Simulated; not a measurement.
MgSe. A set of calculations on one system.

Space group Fm-3m; the calculation finds a residual pressure of about −2 GPa at this fixed cell.

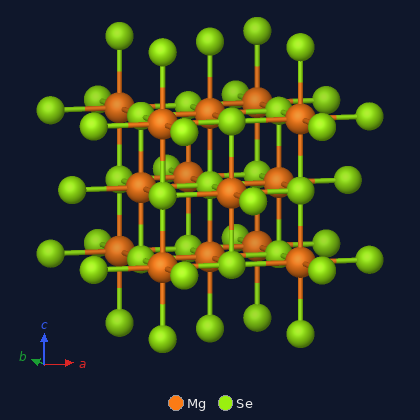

The conventional cell.

Input file:

```
crystal:
  lattice:
    - [0.0, 2.7255, 2.7255]
    - [2.7255, 0.0, 2.7255]
    - [2.7255, 2.7255, 0.0]
  atoms:
    - { symbol: Mg, position: [0.0, 0.0, 0.0] }
    - { symbol: Se, position: [0.5, 0.5, 0.5] }
basis:
  ecutwfc: 500
  fft_grid_basis: typed
kpoints:
  mp_grid: { grid: [10, 10, 10] }
hamiltonian:
  xc: lda
  pseudopotentials: { kind: paw }
scf:
  occupations: { method: gaussian, width: 0.05 }
output:
  forces: true
  stress: true
  eigenvalues: true
  bader: true
  write_density: true
  volumetric_format: npy
  elf: true
```

Run with:

```sh
dft run input.yaml --threads 1 --pin off --max-ram 2560MiB --backend cpu --events-out ev --progress --plain --runs-dir out
```

The picture shows the conventional cell (a = 5.45 Å, b = 5.45 Å, c = 5.45 Å, α = 90.00°, β = 90.00°, γ = 90.00°).

Theory: DFT LDA, scalar-relativistic, plane waves, PAW.

Core electrons are frozen (PAW), so the maps are meaningful between the atoms, not at the nuclei.

Part 1: Bonding charge

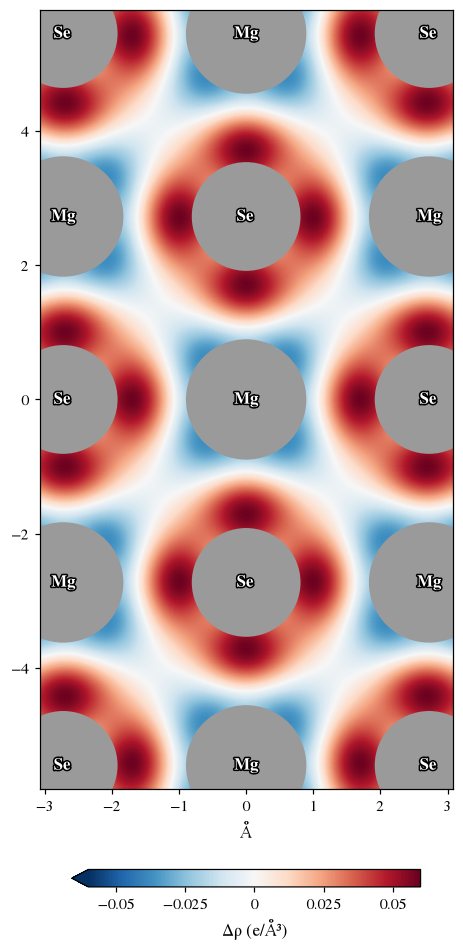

Density of the crystal less the sum of free-atom densities: a map on the (010) plane of the conventional cell, with grey discs over the atomic cores. Cores are masked to 0.9 Å (Mg) and 0.8 Å (Se).

Describe the bonding charge.

Mg–Se (2.73 Å): Δρ is +0.04 e/Å³ at the midpoint.
- Over the whole cell, outside the masked cores, the largest gain, 0.06 e/Å³, lies 1.0 Å from a selenium nucleus, and the largest loss, 0.04 e/Å³, lies 1.0 Å from a magnesium nucleus.
- The rearranged charge, half the integral of |Δρ|, is about 0.19 e an atom.
- Bader charges: Mg +1.60 and Se −1.60 e.

Part 2: Another level of theory

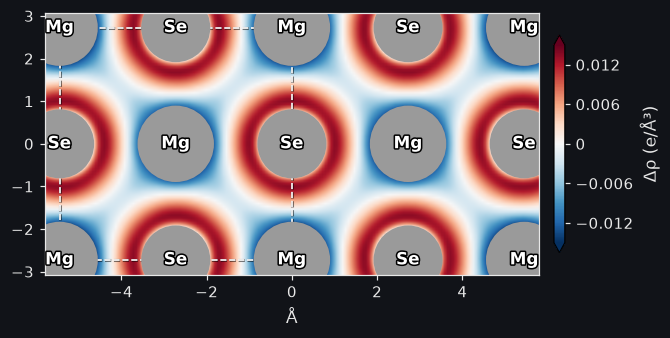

MgSe: difference of two self-consistent densities at the same geometry, ρ(r2SCAN) − ρ(LDA), on the (100) plane of the conventional cell. Grey discs cover the cores, where the PAW densities can't be compared. Cores are masked to 0.9 Å (Mg) and 0.8 Å (Se).

Both runs: unnamed code, scalar-relativistic, plane waves and PAW, same cutoff, k-points and PAW files (made with PBE).

What differs between the two levels of theory?

Against LDA, and outside the masked cores, the largest gain, 0.013 e/Å³, lies 1.0 Å from a selenium nucleus, and the largest loss lies at the edge of the masked core of Mg.
- Bader charges are Mg +1.60 and Se −1.60 e with LDA and Mg +1.69 and Se −1.69 e with r2SCAN.
- At this volume the pressure is −2 GPa with LDA and 1 GPa with r2SCAN.
- The gap on the mesh is 1.66 eV with LDA and 2.50 eV with r2SCAN.

Part 3: Moving an atom

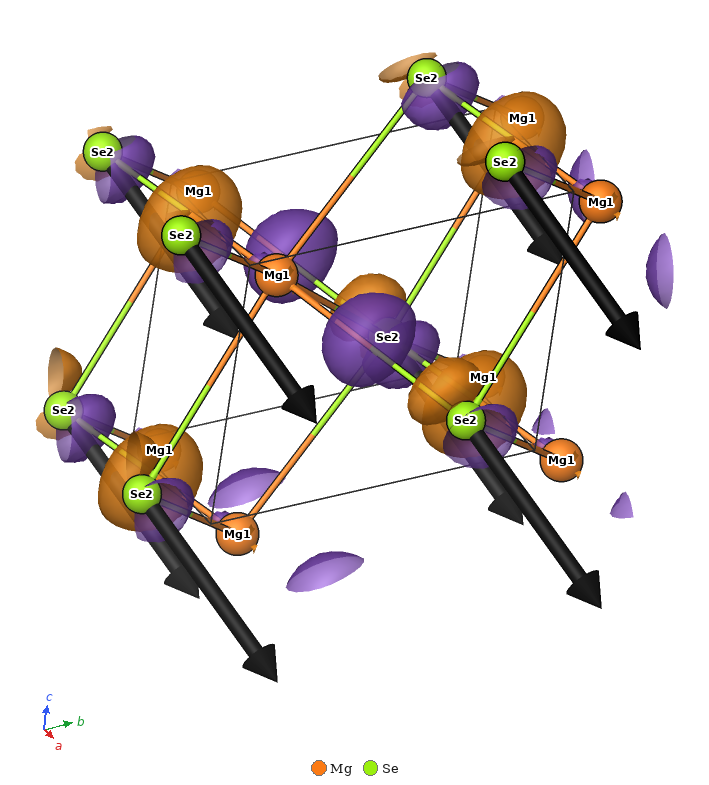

*Se2 was moved by 0.15 Å roughly along [2 1 −2] in the axes of the cell drawn (arrow, not to scale). Change of the density less the rigid motion of the neutral atom's own density: orange surfaces at +0.015 and purple ones at −0.015 e/Å³, in the cell of the calculation (origin moved) seen slightly off an axis.*

Describe the electronic response.

About 0.09 e is rearranged in the cell. Outside the cores the largest gain, 0.03 e/Å³, lies 1.2 Å from a selenium nucleus and 1.4 Å from a magnesium one, and the largest loss, 0.02 e/Å³, lies 1.4 Å from a magnesium nucleus and 1.5 Å from a selenium one.

What restoring force does the calculation give for this move?

The force on it changes by 0.35 eV/Å along the move, against it: a stiffness of about 2.4 eV/Å² for this sublattice shift.

Part 4: Change of volume

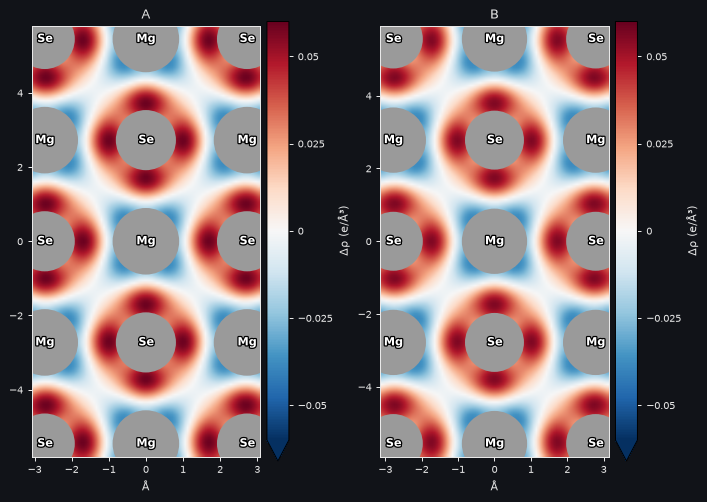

MgSe: deformation density on the (010) plane of the conventional cell at two volumes, with the same fractional coordinates and one colour scale. Grey discs cover the cores. Panel B has 106 % of the volume of panel A.

How do bonds, bonding charge and pressure respond to this change of volume?

From A to B, Mg–Se goes from 2.73 to 2.78 Å, and Δρ at its midpoint from +0.04 to +0.03 e/Å³.
The pressure is −2.1 GPa in A and −5.2 GPa in B.
Bader charges stay at Mg +1.60 and Se −1.60 e.
The rearranged charge is 0.19 e an atom in A and 0.20 e in B.

Part 5: Doping

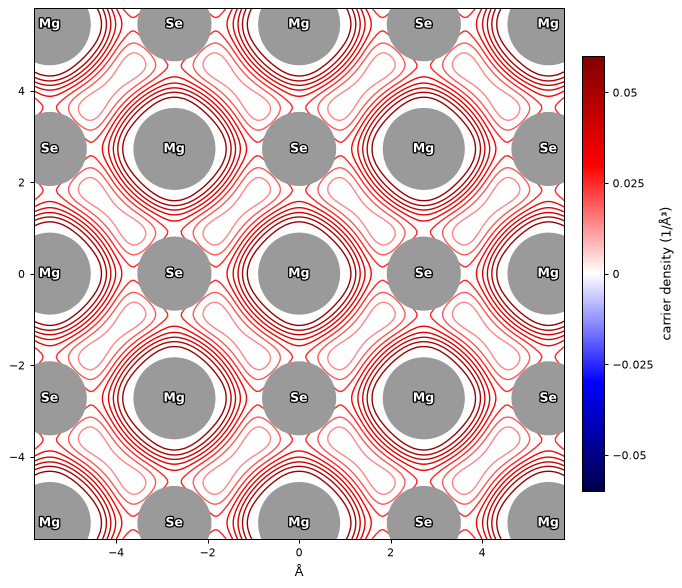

Where the extra electron sits when 0.1 electron is added to the 2-atom cell of the calculation (uniform compensating background, atoms fixed); the change of density for each carrier, counted positive where the carrier is: a map on the (010) plane of the conventional cell, with grey discs over the atomic cores. Cores are masked to 0.9 Å (Mg) and 0.8 Å (Se).

Describe the change of density.

Summed over atomic cells sized by the Bader volumes, the added electron divides as Se about 75 % and Mg about 25 %; the most favoured element is Mg, which fills 15 % of the volume. Over the whole cell, outside the cores, it is densest 1.0 Å from a magnesium nucleus. The counter-flow of charge adds up to under 0.1 e for each carrier. These are shares of the net change, screening included; the states that take the carrier can be more concentrated.

Part 6: Putting it together

Charge passes from Mg (Pauling electronegativity 1.31) to Se (2.55), the direction that the scale predicts; the Bader charges fall short of whole formal charges, as they usually do. r2SCAN has less self-interaction than LDA: it moves charge onto Se, so the crystal turns more ionic, and the gap widens from 1.66 to 2.50 eV. The two pressures give a mean stiffness −ΔP/Δln V of about 53 GPa over this range, with the atoms held at their fractional positions.

Run times: 17 s (base cell), 21 s (r2SCAN), 79 s (moved atom), 17 s (scaled cell) and 22 s (electron), on 1 thread of Arm Neoverse N1 (shared host).
